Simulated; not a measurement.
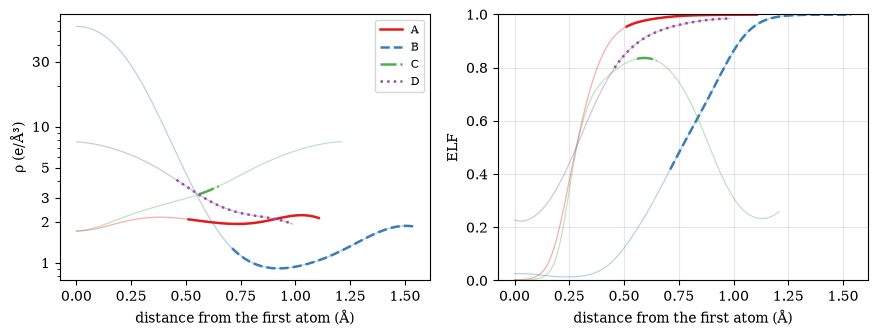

Figure. Ge₂₄H₁₄CO₂ (slab). Valence electron density and electron localisation function along straight lines between neighbouring atoms. Thin, pale parts lie inside the atomic spheres.

Relaxed with some atoms held in place (force components of up to 0.5 eV/Å remain on those).

Computed with DFT PBE+D3(BJ), scalar-relativistic, plane waves, PAW.

The density is the valence pseudo-density of a PAW calculation; it isn't the true density close to the nuclei.

```cif
data_structure
_symmetry_space_group_name_H-M 'P 1'
_symmetry_Int_Tables_number 1
_cell_length_a 8.0601
_cell_length_b 8.0601
_cell_length_c 30.3691
_cell_angle_alpha 90.000
_cell_angle_beta 90.000
_cell_angle_gamma 90.000
_cell_volume 1972.96
loop_
_atom_site_label
_atom_site_type_symbol
_atom_site_fract_x
_atom_site_fract_y
_atom_site_fract_z
_atom_site_occupancy
Ge1 Ge 0.50000 0.25000 0.29251 1
Ge2 Ge 0.50000 0.75000 0.29251 1
Ge3 Ge 0.00000 0.25000 0.29251 1
Ge4 Ge 0.00000 0.75000 0.29251 1
Ge5 Ge 0.50000 0.50000 0.33943 1
Ge6 Ge 0.50000 0.00000 0.33943 1
Ge7 Ge 0.00000 0.50000 0.33943 1
Ge8 Ge 0.00000 0.00000 0.33943 1
Ge9 Ge 0.75000 0.50000 0.38635 1
Ge10 Ge 0.75000 0.00000 0.38635 1
Ge11 Ge 0.25000 0.50000 0.38635 1
Ge12 Ge 0.25000 0.00000 0.38635 1
Ge13 Ge 0.75005 0.75016 0.43066 1
Ge14 Ge 0.75030 0.24982 0.43058 1
Ge15 Ge 0.24954 0.75010 0.43556 1
Ge16 Ge 0.24931 0.24984 0.43548 1
Ge17 Ge 0.98900 0.75019 0.48079 1
Ge18 Ge 0.98906 0.24902 0.48077 1
Ge19 Ge 0.51046 0.75103 0.48064 1
Ge20 Ge 0.51034 0.24763 0.48038 1
Ge21 Ge 0.90674 0.99963 0.52267 1
Ge22 Ge 0.90841 0.49948 0.52218 1
Ge23 Ge 0.59306 0.99985 0.52271 1
Ge24 Ge 0.59435 0.49885 0.52104 1
H1 H 0.35038 0.25011 0.26110 1
H2 H 0.35038 0.74985 0.26111 1
H3 H 0.84739 0.25010 0.26219 1
H4 H 0.84739 0.74988 0.26219 1
H5 H 0.65281 0.25010 0.26226 1
H6 H 0.65281 0.74987 0.26227 1
H7 H 0.14980 0.25016 0.26116 1
H8 H 0.14978 0.74985 0.26116 1
H9 H 0.97276 0.99985 0.57069 1
H10 H 0.97152 0.49863 0.57040 1
H11 H 0.52534 0.00140 0.57049 1
H12 H 0.52711 0.49777 0.56951 1
O1 O 0.68560 0.73078 0.62374 1
C1 C 0.79780 0.66271 0.65140 1
O2 O 0.82661 0.51617 0.65481 1
H13 H 0.63245 0.63910 0.60744 1
H14 H 0.85959 0.76202 0.67050 1
```

Which curve belongs to which contact (C–H, C–O, Ge–H and O–H)? The first atom named is at distance zero.

Answer. Curve A: C–H (1.11 Å): the density is about 2 e/Å³ at the midpoint; the ELF climbs to about 1 towards the hydrogen, as it does in any bond to H: a covalent bond by its length. Curve B: Ge–H (1.54 Å): ρ is about 1.1 e/Å³ halfway; the ELF climbs to about 1 towards the hydrogen. Curve C: C–O (1.21 Å): ρ at the midpoint is about 3.4 e/Å³; the ELF peaks at about 0.85 between the atoms (inside overlapping PAW spheres, so only a guide) (a short, multiple covalent bond). Curve D: O–H (0.99 Å): the density is about 3.7 e/Å³ at the midpoint; the ELF climbs to about 1 towards the hydrogen: an ordinary covalent bond to hydrogen.

Cost: the PBE+D3(BJ) relaxation behind this (41 atoms in its input) took 45 min (wall time) on 8 threads of Arm Neoverse V2, with a peak memory of 8.6 GiB. Command: `dft run input.yaml --threads 8 --pin off --max-ram 20480MiB --backend cpu --events-out ev --progress --plain --runs-dir out`. The host was shared, and the program was a development build.
